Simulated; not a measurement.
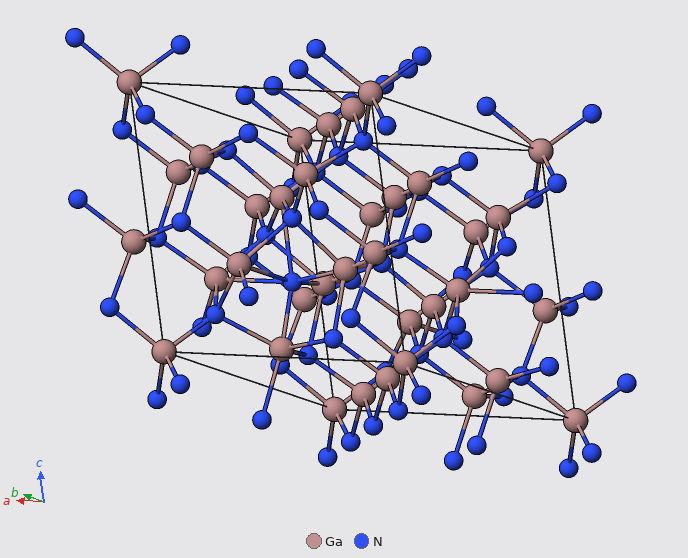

Crystal structure, ball-and-stick style, seen from a general direction. Atoms at the boundary of the simulation cell (the box) are drawn once for each face, edge or corner they touch. A few atoms beyond the faces are included.

Give a description of the structure.

- The stoichiometry is Ga18N19.
- One cell contains 18 Ga, 19 N, 37 atoms in all.

Origin of the cell: a structure listed in the Materials Project, repeated into a supercell with a point defect put in. The atoms were relaxed in a fixed cell with DFT PBE, scalar-relativistic, plane waves, PAW.

The PBE relaxation behind this (37 atoms in its input) needed 54 s of wall time on 8 threads of Arm Neoverse V2, with a peak memory of 1.7 GiB. The host was shared, and the program was a development build.
